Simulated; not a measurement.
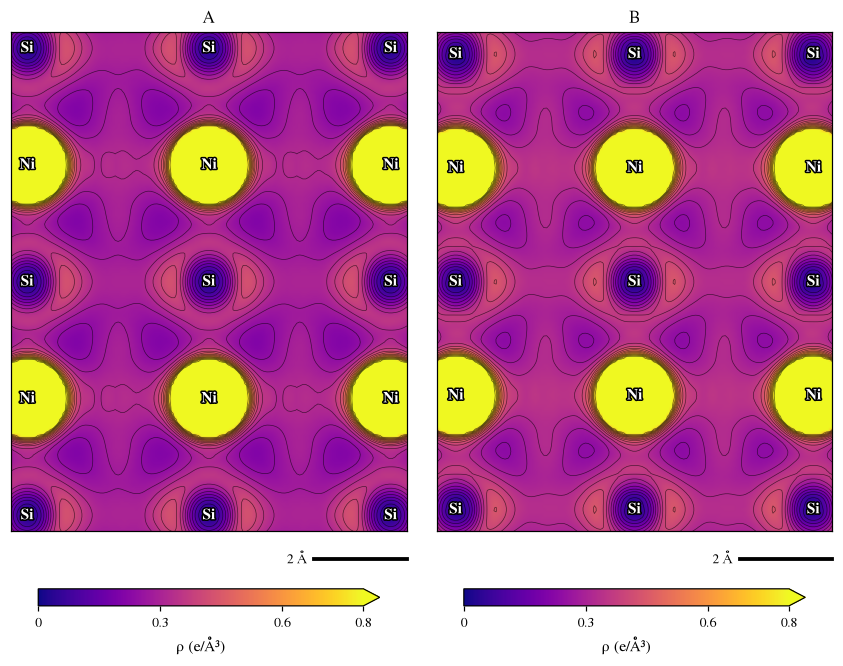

SiNi₂. The valence electron density of two cells that differ in size and shape, on the (100) plane of each (indices in the axes of the calculation cell), at one length scale and on one colour scale; one has 10.6 and the other 11.3 Å³ an atom.

All numbers below come from DFT r2SCAN, scalar-relativistic, plane waves, PAW.

In a PAW calculation such maps are meaningful between the atoms, not at the nuclei.

The larger cell:

```cif
data_structure
_symmetry_space_group_name_H-M 'P 1'
_symmetry_Int_Tables_number 1
_cell_length_a 3.9332
_cell_length_b 3.9332
_cell_length_c 5.0546
_cell_angle_alpha 90.000
_cell_angle_beta 90.000
_cell_angle_gamma 120.000
_cell_volume 67.72
loop_
_atom_site_label
_atom_site_type_symbol
_atom_site_fract_x
_atom_site_fract_y
_atom_site_fract_z
_atom_site_occupancy
Si1 Si 0.33333 0.66667 0.75000 1
Si2 Si 0.66667 0.33333 0.25000 1
Ni1 Ni 0.00000 0.00000 0.00000 1
Ni2 Ni 0.00000 0.00000 0.50000 1
Ni3 Ni 0.33333 0.66667 0.25000 1
Ni4 Ni 0.66667 0.33333 0.75000 1
```

The smaller cell: a = 3.870 Å, b = 3.870 Å, c = 4.927 Å, α = 90.00°, β = 90.00°, γ = 120.00°.

Question: Which is the denser cell? Describe the effect of the change.

Answer: Panel B is the smaller cell, by 6 % in volume. From the larger cell to the smaller, one Si–Ni contact goes from 2.53 to 2.46 Å, and the density at its midpoint from 0.32 to 0.35 e/Å³; the pressure goes from −11 to 0.0 GPa.

Wall time of the runs with 6 atoms in the input: r2SCAN fixed-volume relaxation, 73 s; r2SCAN single point, 86 s. They ran on 2 threads of Arm Neoverse V2. Launch command: `dft run input.yaml --threads 2 --pin off --max-ram 5120MiB --backend cpu --events-out ev --progress --plain --runs-dir out`. The times give a sense of scale, and aren't a controlled comparison. The hosts were shared, so the times are rough. The program was a development build.
